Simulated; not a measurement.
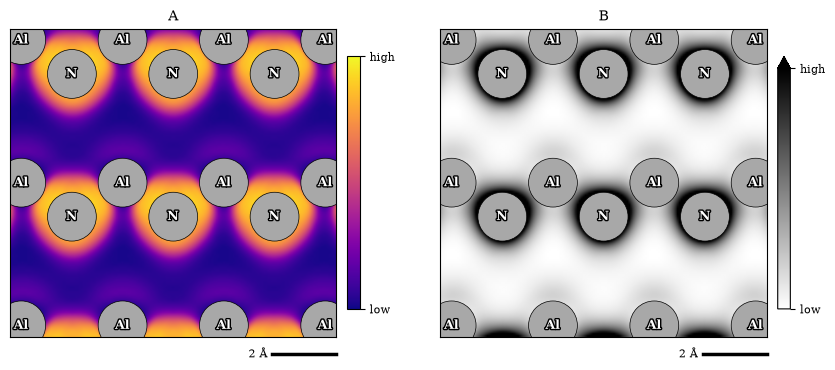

AlGaN$_{2}$: 2 fields on the (010) plane of the conventional cell, with unlabelled colour scales. Grey discs cover the atomic cores.

Space group P-4m2; a structure from a database of computed crystals, not necessarily the ambient phase; computed pressure about 2 GPa in this cell.

Theory: DFT PBE, scalar-relativistic, plane waves, PAW.

Q: Which field does each panel show? The fields are: electron localisation function and valence pseudo-density.

A: Panel A: electron localisation function. Panel B: valence pseudo-density. From the grid: Al–N (1.90 Å): ρ at the midpoint is about 0.68 e/Å³; the ELF peaks at about 0.90 between the atoms: a polar covalent bond.

The run behind this (4 atoms in its input) took 22 s (wall time) on one thread of Arm Neoverse V1, with a peak memory of 0.36 GiB. The host was shared, and the program was a development build.
